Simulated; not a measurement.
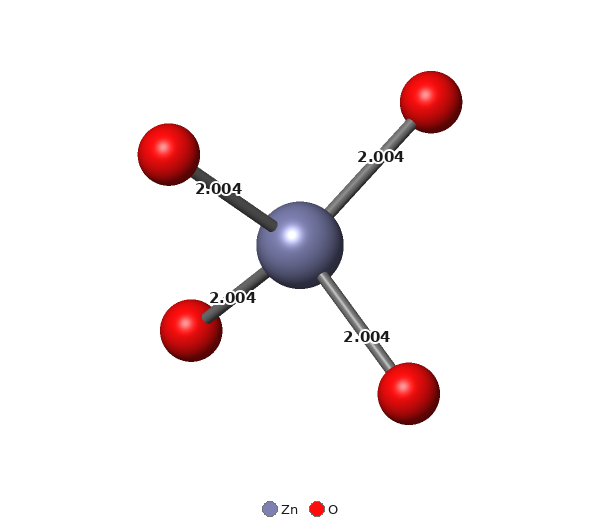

The surroundings of site Zn1 (at 0.000, 0.000, 0.000) in ZnO (F-43m, No. 216), with bond lengths in Å.

Origin of the cell: a calculation's input that goes back to an entry of the Crystallography Open Database (an earlier step may have relaxed or displaced it).

```
Zn O
1.0
     4.62900    0.00000    0.00000
     0.00000    4.62900    0.00000
     0.00000    0.00000    4.62900
Zn O
4 4
Direct
  0.00000 0.00000 0.00000
  0.00000 0.50000 0.50000
  0.50000 0.00000 0.50000
  0.50000 0.50000 0.00000
  0.25000 0.25000 0.25000
  0.25000 0.75000 0.75000
  0.75000 0.25000 0.75000
  0.75000 0.75000 0.25000
```

Bond valence s = exp((R0 − d)/b), R0 fitted to published crystal structures with b = 0.37 Å; R0 in Å: Zn2+–O 1.689.

Q: Calculate the bond-valence sum of Zn1 from the bonds drawn.

A: 4 × 0.427 = 1.71 v.u., against a formal valence of 2: underbonded (bonds long for this ion) by 0.29.

Q: And over the whole structure?

A:
| site | x, y, z | formal valence | bond-valence sum | difference |
| --- | --- | --- | --- | --- |
| Zn1 | 0.000, 0.000, 0.000 | +2 | 1.74 | -0.26 |
| O1 | 0.250, 0.250, 0.250 | −2 | 1.74 | -0.26 |

These sums include all anions within 5 Å. The global instability index (root mean square of the differences over all atoms) is 0.26 v.u.: above 0.2, which by the usual rule of thumb marks a strained structure, or a parameter that doesn't suit the bond. The cell was not relaxed for this table, and a volume that is off by a few per cent shifts all sums together.

Time and hardware: the PBE single point behind this (16 atoms in its input) took 2.4 s (wall time) on 4 threads (processor not recorded). Command: `dft run input.yaml --threads 4 --pin off --max-ram 5120MiB --backend cpu --events-out ev --progress --plain --runs-dir out`. The program was a development build.
